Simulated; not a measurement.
SiSe₂: geometry relaxation (part 2 of 2)

Continued. System: SiSe₂ (Ibam, 6 atoms in the cell). Method: DFT PBE, scalar-relativistic, plane waves, PAW, no spin polarisation; cutoff 420 eV, 6×6×6 k-mesh, Gaussian smearing of 0.05 eV. The structure derives from an entry of the Crystallography Open Database. It belongs to a series of runs on one base structure; here: volume × 1.040.

Geometry of the input (Å; fractional positions):
```
-3.4041  5.6891  2.9869
3.4041  -5.6891  2.9869
3.4041  5.6891  -2.9869
Si 0.2500  0.2500  0.0000
Si 0.7500  0.7500  -0.0000
Se 0.1092  0.8147  0.9239
Se 0.8908  0.1853  0.0761
Se 0.6092  0.6853  0.2946
Se 0.3908  0.3147  0.7054
```

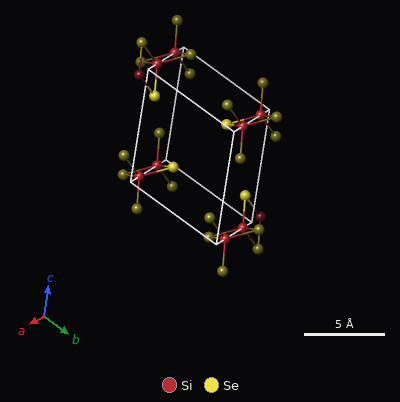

Figure 1. The geometry at step 3 of the log (ball-and-stick view of the reduced cell, seen slightly off an axis; neighbours outside the cell are drawn fainter).

```
basis re-selected at this cell: Δ(F+E_penalty+E_count) = -3.421e-6 eV, ΔP = +0.000 GPa vs the last step (what re-selecting the basis moved, of the pressure what is left beyond the Pulay correction that the steps carried, after the strain that the cell walked since its last selection, with what the two solves' SCF thresholds leave and, on support functions, any second-order correction that the steps lacked; it is no measure of the basis error at this ecutwfc). This SCF's stress stands 7.42e-3 GPa from its target on what of the cell is left free (relax.cell.stress_tol is 1.00e-1 GPa) and its largest allowed force component is 2.15e-3 eV/Å (relax.f_tol is 1.00e-2 eV/Å): within both
SCF converged after 6 iterations
Free energy (F): -23150.689676 eV
Harris-Foulkes:  -23150.689676 eV  (|F-HF|=8.73e-11)
Internal energy: -23150.689676 eV  (E = F + TS)
E sigma→0 (E₀):  -23150.689676 eV
Fermi energy:    2.928761 eV
--- Per-component energies (eV) ---
  E_band       = -1913.252800
  E_kinetic    = 555.260671
  E_local      = -13221.679659  (includes V_loc(G=0)·N_el)
  E_nonlocal   = -2333.733918
  E_hartree    = 6350.059601
  E_xc         = -526.582421
  E_vxc        = -485.026535  (∫ρ·V_xc dr)
  E_paw        = -8669.921112  (= ΣΔE_a)
  E_vpaw       = 871.810219  (= ΣTr[D̂ρ^β])
  E_aug_tail   = -0.002323  (compensation charges beyond the density's cutoff)
  E_ewald      = -5304.090513
  E_smearing   = -0.000000  (= −TS)
  E_closure    = 0.000000  (closes the sum)
  Σ components = -23150.689676   (vs F -23150.689676, Δ=0.00e0)
--- Forces (eV/Å), atoms counted from 1 ---
  atom   1  Si     0.00000000     0.00000000    -0.00000000
  atom   2  Si    -0.00000000     0.00000000     0.00000000
  atom   3  Se     0.00010372     0.00214772    -0.00000000
  atom   4  Se    -0.00010372    -0.00214772     0.00000000
  atom   5  Se    -0.00010372     0.00214772     0.00000000
  atom   6  Se     0.00010372    -0.00214772    -0.00000000
  max |Σ_I F_I| component: 4.34e-19 eV/Å
--- Stress (GPa, compression-positive) ---
       -0.041385       0.000000      -0.000000
        0.000000      -0.026801       0.000000
       -0.000000       0.000000      -0.034470
  P = ⅓ Tr σ = -0.0342 GPa (-0.342 kbar)
--- Band table (eV; the first three rows and the last of 46) ---
  k-point 0: bands = ["-45.0730", "-45.0723", "-45.0723", "-45.0722", "-45.0675", "-45.0675", "-45.0666", "-45.0666", "-44.9432", "-44.9430", "-44.9430", "-44.9428", "-44.9056", "-44.9056", "-44.9054", "-44.9053", "-44.8808", "-44.8806", "-44.8802", "-44.8802", "-12.2636", "-10.6798", "-10.3400", "-10.3067", "-5.6901", "-4.3091", "-2.7532", "-1.6711", "-1.6507", "-0.7559", "-0.7014", "0.2712", "0.2774", "0.8265", "0.9140", "1.6447", "4.7028", "4.8426", "5.3462", "6.3455", "7.0479", "7.2667", "7.4048", "7.4445"]
  k-point 1: bands = ["-45.0730", "-45.0723", "-45.0723", "-45.0722", "-45.0675", "-45.0675", "-45.0666", "-45.0666", "-44.9432", "-44.9430", "-44.9430", "-44.9428", "-44.9056", "-44.9056", "-44.9054", "-44.9053", "-44.8808", "-44.8806", "-44.8802", "-44.8802", "-12.2573", "-10.6789", "-10.3480", "-10.3147", "-5.6921", "-4.2788", "-2.7437", "-1.6645", "-1.6369", "-0.7442", "-0.6928", "0.2485", "0.3209", "0.6710", "0.8663", "1.6810", "4.8057", "4.9342", "5.4741", "6.1923", "6.9179", "7.1789", "7.3580", "7.5889"]
  k-point 2: bands = ["-45.0730", "-45.0723", "-45.0723", "-45.0722", "-45.0675", "-45.0675", "-45.0666", "-45.0666", "-44.9432", "-44.9430", "-44.9430", "-44.9428", "-44.9056", "-44.9056", "-44.9054", "-44.9053", "-44.8808", "-44.8806", "-44.8802", "-44.8802", "-12.2447", "-10.6766", "-10.3701", "-10.3251", "-5.6961", "-4.2171", "-2.7213", "-1.6767", "-1.5814", "-0.7545", "-0.6331", "0.2002", "0.3425", "0.4250", "0.8009", "1.7485", "4.7272", "5.3599", "5.7874", "5.9341", "6.6659", "7.1174", "7.3574", "7.7368"]
  k-point 45: bands = ["-45.0730", "-45.0723", "-45.0723", "-45.0722", "-45.0675", "-45.0675", "-45.0666", "-45.0666", "-44.9432", "-44.9430", "-44.9430", "-44.9428", "-44.9056", "-44.9056", "-44.9054", "-44.9053", "-44.8808", "-44.8806", "-44.8802", "-44.8802", "-12.2276", "-10.6717", "-10.3834", "-10.3610", "-5.7176", "-4.1413", "-2.5770", "-1.5751", "-1.5202", "-0.6315", "-0.5586", "0.1330", "0.1540", "0.2158", "0.5887", "1.7369", "4.1643", "5.5483", "5.8137", "6.0408", "6.1367", "7.0438", "7.2865", "7.5755"]
--- Relaxed structure (3 steps of the walk, 3 accepted, 1 SCFs on fresh bases) ---
  F+E_penalty+E_count = -23150.68967588 eV   max|allowed force component| = 2.148e-3 eV/Å   (the final SCF, on the basis selected at the relaxed cell)
  cell:  # Å, volume = 231.3845 Å³
    - [-3.4140596279933857, 5.708356803517454, 2.9681925332331]
    - [3.4140596279933857, -5.708356803517454, 2.9681925332331]
    - [3.4140596279933857, 5.708356803517454, -2.9681925332331]
  atoms:
    - { symbol: Si, position: [0.25, 0.25, 6.628828393973538e-20] }
    - { symbol: Si, position: [0.75, 0.75, 6.628828393973559e-20] }
    - { symbol: Se, position: [0.10827928623104496, 0.8166376922742824, 0.9249169785053274] }
    - { symbol: Se, position: [0.8917207137689551, 0.18336230772571754, 0.07508302149467261] }
    - { symbol: Se, position: [0.6082792862310451, 0.6833623077257176, 0.2916415939567624] }
    - { symbol: Se, position: [0.391720713768955, 0.3166376922742824, 0.7083584060432375] }
```

Trajectory as extended XYZ (Å, eV, eV/Å), 4 frames, from step=1 to step=4:
```
6
Lattice="-3.4041 5.6891 2.9869 3.4041 -5.6891 2.9869 3.4041 5.6891 -2.9869" Properties=species:S:1:pos:R:3:forces:R:3 step=1 energy=-23150.67945 pressure_GPa=-0.76
Si    0.0000    0.0000    1.4935    0.0000   0.0000   0.0000
Si    0.0000    0.0000    4.4804    0.0000   0.0000   0.0000
Se    5.5465    1.2429    0.0000    0.1829  -0.1762   0.0000
Se   -2.1424    4.4463    2.9869   -0.1829   0.1762   0.0000
Se    1.2617    1.2429    2.9869   -0.1829  -0.1762   0.0000
Se    2.1424    4.4463    0.0000    0.1829   0.1762   0.0000
6
Lattice="-3.4085 5.6975 2.9787 3.4085 -5.6975 2.9787 3.4085 5.6975 -2.9787" Properties=species:S:1:pos:R:3:forces:R:3 step=2 energy=-23150.68903 pressure_GPa=-0.15
Si    0.0000    0.0000    1.4894    0.0000   0.0000   0.0000
Si    0.0000    0.0000    4.4681    0.0000   0.0000   0.0000
Se    5.5655    1.2344    0.0000    0.0107  -0.0076   0.0000
Se   -2.1571    4.4631    2.9787   -0.0107   0.0076   0.0000
Se    1.2514    1.2344    2.9787   -0.0107  -0.0076   0.0000
Se    2.1571    4.4631    0.0000    0.0107   0.0076   0.0000
6
Lattice="-3.4141 5.7084 2.9682 3.4141 -5.7084 2.9682 3.4141 5.7084 -2.9682" Properties=species:S:1:pos:R:3:forces:R:3 step=3 energy=-23150.68967 pressure_GPa=-0.03
Si    0.0000    0.0000    1.4841    0.0000   0.0000   0.0000
Si    0.0000    0.0000    4.4523    0.0000   0.0000   0.0000
Se    5.5761    1.2362    0.0000    0.0001   0.0021   0.0000
Se   -2.1620    4.4722    2.9682   -0.0001  -0.0021   0.0000
Se    1.2520    1.2362    2.9682   -0.0001   0.0021   0.0000
Se    2.1620    4.4722    0.0000    0.0001  -0.0021   0.0000
6
Lattice="-3.4141 5.7084 2.9682 3.4141 -5.7084 2.9682 3.4141 5.7084 -2.9682" Properties=species:S:1:pos:R:3:forces:R:3 step=4 energy=-23150.68968 pressure_GPa=-0.03
Si    0.0000    0.0000    1.4841    0.0000   0.0000   0.0000
Si    0.0000    0.0000    4.4523    0.0000   0.0000   0.0000
Se    5.5761    1.2362    0.0000    0.0001   0.0021   0.0000
Se   -2.1620    4.4722    2.9682   -0.0001  -0.0021   0.0000
Se    1.2520    1.2362    2.9682   -0.0001   0.0021   0.0000
Se    2.1620    4.4722    0.0000    0.0001  -0.0021   0.0000
```

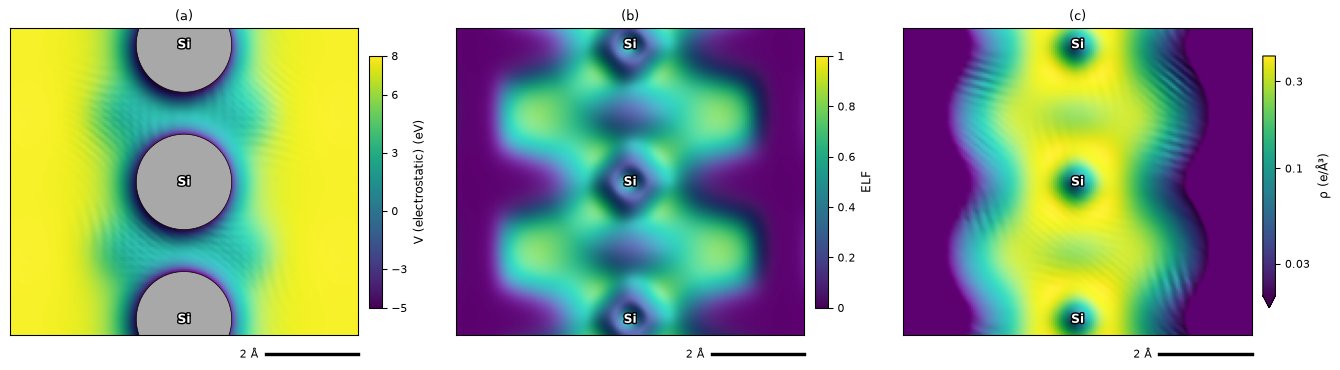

Figure 2. (a) electrostatic potential (local pseudopotential plus Hartree) felt by an electron; (b) electron localisation function; (c) valence charge density (pseudo) on the (010) plane of the conventional cell. Grey discs, where drawn, cover atomic cores. Away from the nuclei the density in this plane falls to 0.003 e/Å³ at its lowest. Outside the cores the potential energy rises away from the atoms and is highest about 2.5 Å from the nearest atoms; outside the discs it spans about 12 eV, and its zero is arbitrary. The plotted fields are those of the smooth pseudo-waves, so they aren't physical inside the PAW spheres.

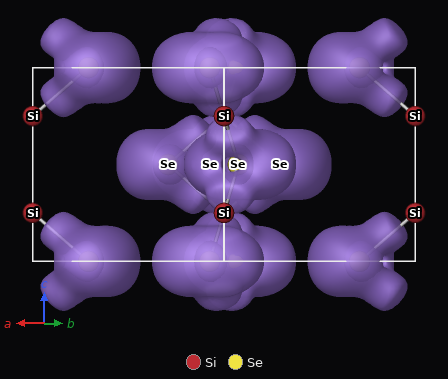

Figure 3. Isosurface of the electron localisation function at 0.65 (purple), seen along [110]. Core shells and regions of very low density are left out. Sticks mark near contacts. The outline is the cell set on symmetry axes. Profiles from the grid: Si–Se (2.30 Å): the ELF peaks at about 0.90 between the atoms (a shared electron pair).

Results in brief:

| quantity | value |
| --- | --- |
| outcome | converged |
| space group (tolerance 0.01 Å) | Ibam (72) |
| electrons treated | 72 |
| free energy | −23150.6897 eV |
| Fermi energy | 2.929 eV |
| gap on the k-point mesh | 2.29 eV |
| pressure | −0.03 GPa |
| final volume | 231.38 Å³ |
| largest force (length of the vector) at the end | 0.002 eV/Å |
| final cell | a = 7.284 Å, b = 7.284 Å, c = 7.284 Å, α = 124.10°, β = 76.79°, γ = 131.90° |
| wall time | 24 s (CPU time 94 s) |
| peak memory | 0.81 GiB |

Hardware: 4 threads of Arm Neoverse V2. The host was shared with other jobs. The program was a development build.
